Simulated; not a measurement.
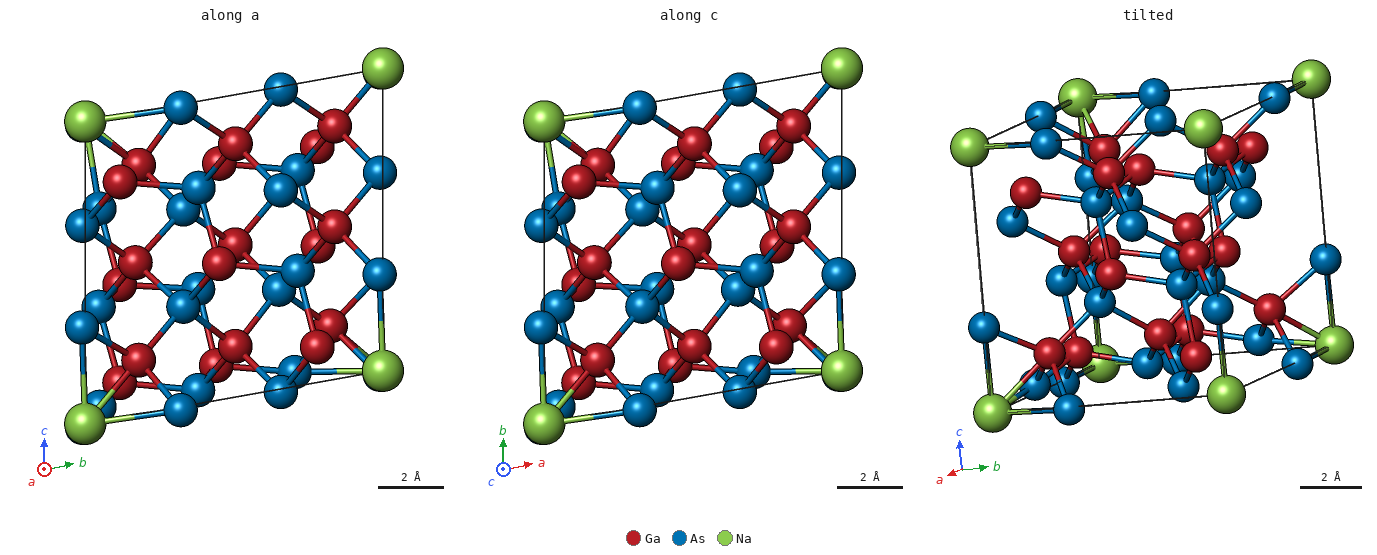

We look at a ball-and-stick model of the crystal along the a axis, along the c axis and slightly off an axis. The edges of the simulation cell are marked. Cell: a = 9.539 Å, b = 9.539 Å, c = 9.539 Å, α = 77.70°, β = 77.70°, γ = 77.70°.

In words:

- Its composition is NaGa18As18.
- Cell content 1 Na, 18 Ga, 18 As; Z = 1.

Origin of the cell: a structure listed in the Materials Project, repeated into a supercell with a point defect put in. The atoms were relaxed in a fixed cell with DFT PBEsol, scalar-relativistic, plane waves, PAW.

Timing: the PBEsol relaxation behind this (37 atoms in its input) needed 2.5 min of wall time on 4 threads of AMD EPYC 7B13 (Zen 3), with a peak memory of 4.5 GiB. The host was shared, and the program was a development build.
